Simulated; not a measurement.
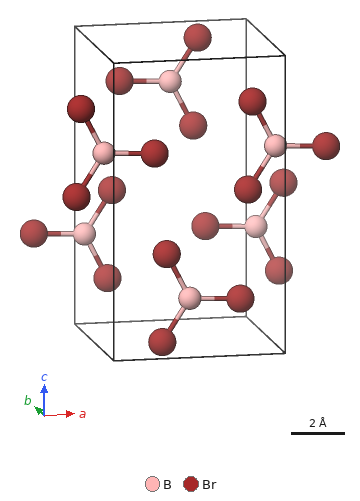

Starting frame of a dynamics run of a 16-atom cell of BBr3 (set up in P6_3/m). The picture is a ball-and-stick view of the simulation cell, seen slightly off an axis.

Theory: DFT PBEsol, scalar-relativistic, plane waves, PAW.

Input file:
```yaml
crystal:
  lattice:
    - [6.6379741632, 0.0, 0.0]
    - [0.0, 0.0, 7.0676090385]
    - [0.0, -11.4973085101, 0.0]
  atoms:
    - { symbol: B, position: [0.5, 0.25, 0.1666666667] }
    - { symbol: B, position: [1.0, 0.25, 0.6666666667] }
    - { symbol: B, position: [0.0, 0.75, 0.3333333333] }
    - { symbol: B, position: [0.5, 0.75, 0.8333333333] }
    - { symbol: Br, position: [0.36558, 0.25, 0.31843] }
    - { symbol: Br, position: [0.86558, 0.25, 0.81843] }
    - { symbol: Br, position: [0.160435, 0.75, 0.476425] }
    - { symbol: Br, position: [0.660435, 0.75, 0.976425] }
    - { symbol: Br, position: [0.794855, 0.25, 0.157995] }
    - { symbol: Br, position: [0.294855, 0.25, 0.657995] }
    - { symbol: Br, position: [0.13442, 0.75, 0.18157] }
    - { symbol: Br, position: [0.63442, 0.75, 0.68157] }
    - { symbol: Br, position: [0.339565, 0.25, 0.023575] }
    - { symbol: Br, position: [0.839565, 0.25, 0.523575] }
    - { symbol: Br, position: [0.705145, 0.75, 0.342005] }
    - { symbol: Br, position: [0.205145, 0.75, 0.842005] }
basis:
  ecutwfc: 420
kpoints:
  mp_grid: { grid: [2, 2, 1], shift: [0.5, 0.5, 0.0] }
hamiltonian:
  xc: pbesol
scf:
  occupations: { method: fermi_dirac, width: 0.2241 }
  lower_state_search: "off"
  convergence: { dr2_threshold: 1.0e-07 }
output:
  forces: true
  stress: true
md:
  timestep: 1.5
  n_steps: 47
  ensemble: nvt_langevin
  temperature: 2600.0
  initial_velocities: maxwell_boltzmann
  seed: 16882
  friction: 0.02
```

Run as
```bash
dft run input.yaml --threads 4 --pin off --max-ram 5120MiB --backend cpu --events-out ev --progress --plain --runs-dir out
```

What does the trajectory do?

The mean temperature in the second half is 2191 K (standard deviation 478 K). The potential energy still changes at the end, so equilibrium isn't shown. The potential energy in the second half lies on average 97.7 meV per atom above the first frame. The mean pressure there is 1.2 GPa. Root-mean-square distances from the starting positions over the second half, with the common drift of all atoms taken out: B 0.31 Å, Br 0.30 Å. The heavy atoms stay within a fraction of a molecule's size of their starting places; so short a run doesn't tell a liquid from a solid.

Along the run (each row but the first and the last is the mean over the interval that it begins):

| time (fs) | potential energy (meV/atom) | T (K) | p (GPa) |
| --- | --- | --- | --- |
| 0.0 | 0.0 | 2438 | -1.7 |
| 6.0 | 82.7 | 2036 | -1.8 |
| 12.0 | 125.2 | 1798 | -2.0 |
| 18.0 | 130.6 | 1936 | -2.0 |
| 24.0 | 122.1 | 1841 | -1.5 |
| 30.0 | 98.7 | 2060 | -0.6 |
| 36.0 | 42.5 | 2692 | 0.1 |
| 42.0 | 44.7 | 2766 | 1.1 |
| 48.0 | 89.1 | 2404 | 1.8 |
| 54.0 | 121.1 | 1927 | 1.6 |
| 60.0 | 150.5 | 1544 | 1.3 |
| 66.0 | 138.1 | 1811 | 0.9 |

The paths of the atoms, magnified 2 times:

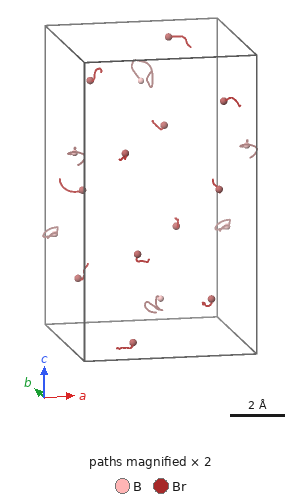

Run time: the PBEsol dynamics run behind this (16 atoms in its input) needed 1.8 min of wall time on 4 threads (processor not recorded). The program was a development build.
